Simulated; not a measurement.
Cell and atoms:

```
Ag Li
1.0
     3.17937    0.00000    0.00000
     0.00000    3.17937    0.00000
     0.00000    0.00000   26.12778
Ag Li
4 4
Direct
  0.50000 0.50000 0.28705
  0.50000 0.50000 0.40874
  0.50000 0.50000 0.53042
  0.50000 0.50000 0.65211
  0.00000 0.00000 0.34789
  0.00000 0.00000 0.46958
  0.00000 0.00000 0.59126
  0.00000 0.00000 0.71295
```

Question: Characterise the structure given above.

Answer: It has the composition LiAg. Cell content 4 Li, 4 Ag; Z = 4. Coordination numbers (contacts within bonding distance): Li 4 to 8 (mean 7.0) and Ag 4 to 8 (mean 7.0). Some metal-metal contacts may not be counted. The contacts within bonding distance build LiAg layers parallel to (001).

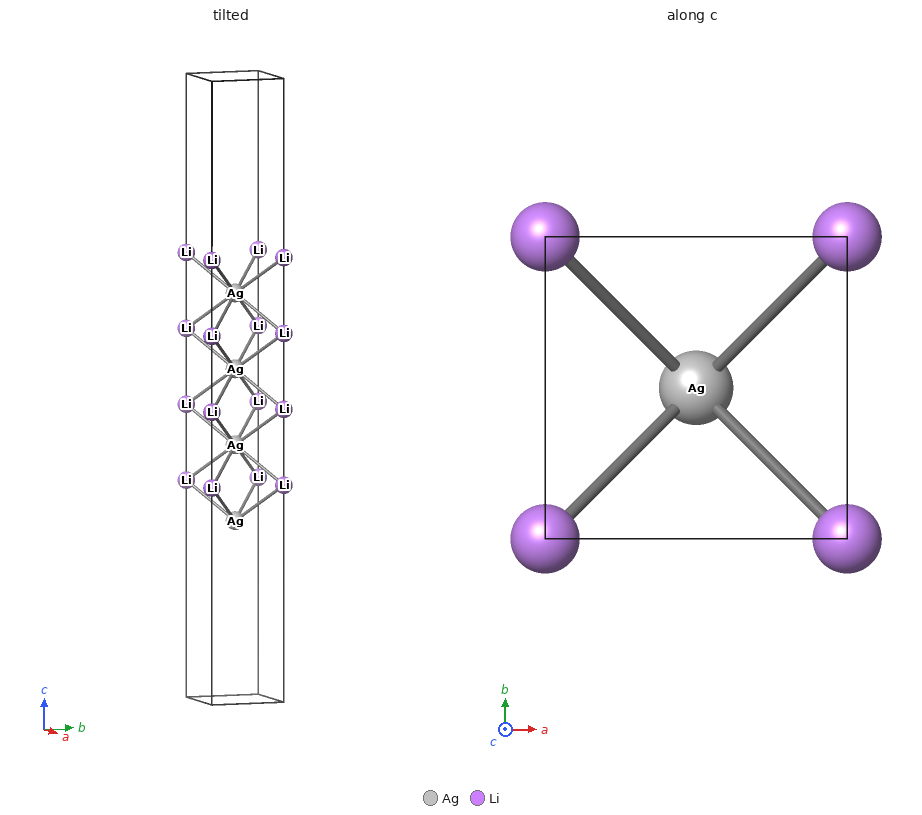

The crystal in a ball-and-stick representation, seen slightly off an axis and along the c axis. The simulation cell is outlined; an atom on or near a face, edge or corner is repeated at each equivalent position.

Origin of the cell: a structure based on an entry of the Crystallography Open Database, from which, or from its relaxed cell, a slab was cut. Earlier steps of the study may have refined or changed the cell and positions. An electronic-structure calculation with the program was run on it.

Timing: the PBE single point behind this (8 atoms in its input) took 30 s of wall time on one thread (processor not recorded). The program was a development build.
